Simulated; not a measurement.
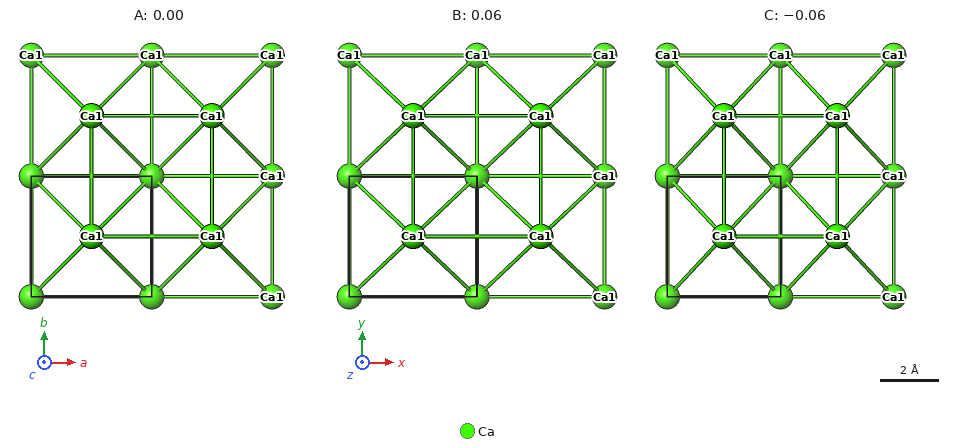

Energy scan for solid Ca (Immm), in which the cell is strained along x alone, with the atoms kept at their fractional coordinates. x, y and z are the Cartesian axes of the input. The picture is a ball-and-stick view of the conventional cell (2 times the calculation's cell), repeated 2 × 2 × 1 with one cell outlined, seen along the c axis. Lengths and directions refer to the drawn axes.

These are results of DFT LDA, scalar-relativistic, plane waves, PAW, not measurements. (plane-wave cutoff 420 eV; k-point mesh 16 × 16 × 16; occupations gaussian; smearing width 0.15 eV; no spin polarisation). Energies (free energies at the smearing named) are counted from the cell as listed in its source, which wasn't relaxed.

> Rank the frames from lowest to highest energy.

Lowest first: C (the strain −0.06, −24.0 meV/atom), A (the strain 0.00, 0.0 meV/atom), B (the strain 0.06, 40.6 meV/atom). Over the whole scan: the lowest computed point lies at the strain −0.06 (−24.0 meV/atom). The energy is still falling at the end of the range, so the minimum along this coordinate lies there or beyond. At the ends of the scan the energy is −24.0 meV/atom (−0.06) and 40.6 meV/atom (0.06). The unrelaxed reference is under a pressure of −2.0 GPa, which tilts the curve. The distortion keeps the space group Immm. At the strain −0.06 the cell of the drawing goes a 4.193 → 3.941 Å.

Timing: 6 of the runs behind this (LDA single point) needed 19 to 29 s of wall time each (median 26 s), on one thread (processor not recorded). Launch command: `dft run input.yaml --threads 1 --pin off --max-ram 1228MiB --backend cpu --events-out ev --progress --plain --runs-dir out`. The program was a development build.
